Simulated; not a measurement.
A periodic structure is given below.

```
CELL_PARAMETERS angstrom
4.05000 0.00000 0.00000
-2.02500 3.50740 0.00000
0.00000 0.00000 4.89000
ATOMIC_POSITIONS crystal
Ga 0.00000 0.00000 0.00000
Ga 0.33333 0.66667 0.62500
Ga 0.66667 0.33333 0.37500
Ni 0.33333 0.66667 0.13800
Ni 0.66667 0.33333 0.86200
```

### What crystal do these data define?

The formula is Ga3Ni2. Its lattice is primitive hexagonal, its space group P-3m1 (No. 164). There are 5 atoms in the cell: 3 Ga, 2 Ni. By contacts within bonding range, the coordination numbers are Ga 6 to 8 (mean 7.3) and Ni 11.

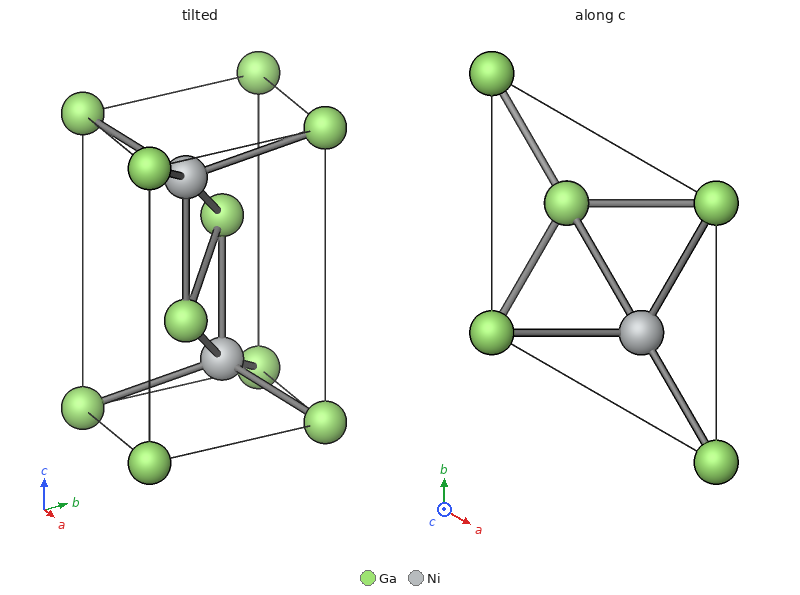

A ball-and-stick picture of a crystal structure, seen slightly off an axis and along the c axis. Lines trace the edges of the conventional unit cell.

Origin of the cell: a structure as deposited in the Crystallography Open Database. Earlier steps of the study, as a rule a relaxation of our own, may have changed the cell and positions, so they can lie some per cent off the listed ones. A calculation with the program used it as input.

At this level of theory the run's own cell isn't at rest (force components up to 0.8 eV/Å), so its distances can differ from those at equilibrium, the more so the softer the solid.

Timing: a run of the PBEsol single point behind this (5 atoms in its input) took 30 s of wall time on one thread of Arm Neoverse N1, with a peak memory of 0.42 GiB. The command was `dft run input.yaml --threads 1 --pin off --max-ram 2560MiB --backend cpu --events-out ev --progress --plain --runs-dir out`. The host was shared, so the time is rough. The program was a development build.
